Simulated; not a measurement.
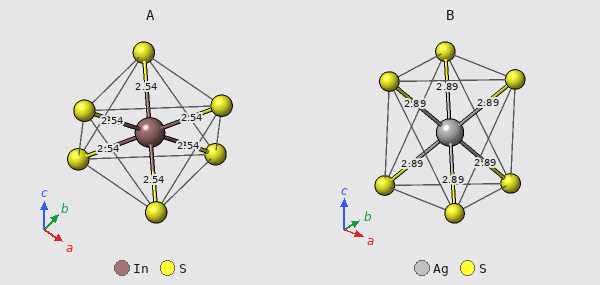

Sites of one shape (octahedron) in InAgS2, R-3m. Shape measures S are computed against regular polyhedra or, for capped shapes, the nearer of the equal-edge and equal-bond forms. Origin: a calculation's input that goes back to an entry of the Crystallography Open Database (an earlier step may have relaxed or displaced it).

Rank the polyhedra from the most regular to the most distorted, by the shape measure S.

Answer. A (InS6, S = 0.46, bonds 2.54 Å), B (AgS6, S = 1.09, bonds 2.89 Å).

Time and hardware: a run of the PBE single point behind this (4 atoms in its input) took 4.5 s on 2 threads (processor not recorded). The program was a development build.
